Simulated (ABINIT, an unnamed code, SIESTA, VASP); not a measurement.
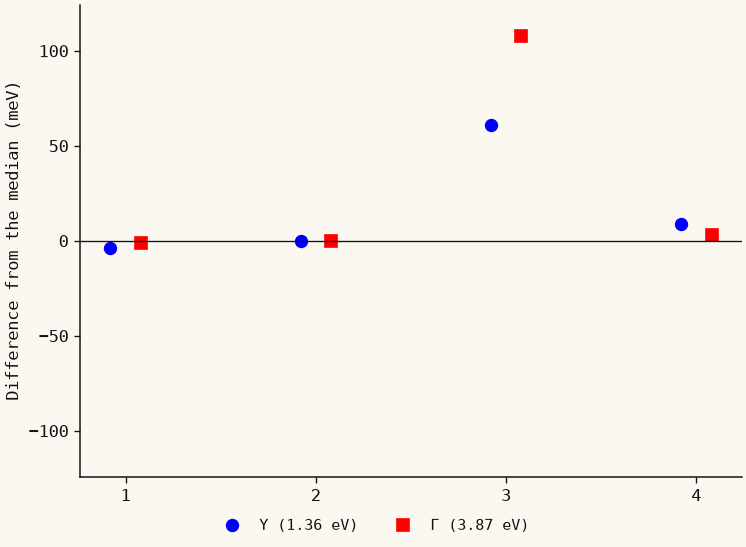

Direct gap at each named k point, for InSe, space group P1, 4 atoms in the cell, atoms moved at random, drawn with an rms of 0.05 Å; a = 6.18 Å, b = 6.18 Å, c = 5.07 Å, α = 108.68°, β = 108.68°, γ = 38.85°. Four programs ran PBE (no spin polarisation, no spin-orbit coupling) on the same cell and 7×7×6 k mesh. The plot shows each result less the median of the plane-wave and all-electron runs, which the legend gives. In reduced coordinates of the cell that was run, Y is (0, 0, −0.5). The smallest gap over all k points computed is less than these values: 1.03 eV in unnamed-code LAPW, from the valence top at (0.429, 0.429, −0.167) in reduced coordinates to the conduction bottom at Y.

Question: The programs are ABINIT, unnamed-code LAPW, SIESTA and VASP. Which number lies farthest out, and which program is it likely to be?

Answer: Number 3, off by +108 meV at Γ; it is SIESTA (local basis). The numbers: 1 ABINIT; 2 VASP; 3 SIESTA; 4 unnamed-code LAPW.

The plane-wave and all-electron programs (unnamed-code LAPW, ABINIT and VASP) agree within 13 meV at these points. SIESTA departs by up to +108 meV (at Γ).

| program | kind | valence electrons | Y (eV) | Γ (eV) |
| --- | --- | --- | --- | --- |
| ABINIT | plane waves | 38 | 1.355 | 3.864 |
| VASP | plane waves | 38 | 1.359 | 3.865 |
| SIESTA | local basis | 58 | 1.420 | 3.973 |
| unnamed-code LAPW | all-electron | – | 1.368 | 3.868 |

Settings. JTH PAW PBE v2.0, 599 eV cutoff, Fermi-Dirac smearing of 0.05 eV (ABINIT 10.8.3 (patched build)). VASP PAW PBE potentials, release 64 (In_d, Se), 520 eV cutoff, Fermi-Dirac smearing of 0.05 eV (VASP 6.6.1). PseudoDojo 0.4 standard (PBE files), Fermi-Dirac smearing of 0.05 eV (SIESTA 5.4.2). all-electron LAPW, Fermi-Dirac smearing of 0.05 eV (unnamed code).

Spin-orbit coupling is left out, which matters for In and Se. LDA, GGA and most meta-GGA functionals understate gaps. The cell comes from a database of computed structures, and whether it is the stable form of this composition wasn't checked. SIESTA: the basis of atomic orbitals isn't converged, which shifts gaps and empty levels.

Cost of the runs:

- unnamed code: 89 s of wall time on 2 threads of an Intel Xeon 6975P-C (Granite Rapids), started by `dft run input.yaml --threads 2 --pin off --max-ram 6144MiB --backend cpu --events-out ev --progress --plain --runs-dir out`.
- ABINIT: started by `abinit run.abi > log 2>&1`.
- SIESTA: started by `siesta InSe.fdf > InSe.out 2>&1`.
- VASP: started by `mpirun -np 1 vasp_std > vasp.out`.

Time is that of a single run on a shared host, so it is rough. Time includes anything else that the run computed. The unnamed code was a development build.
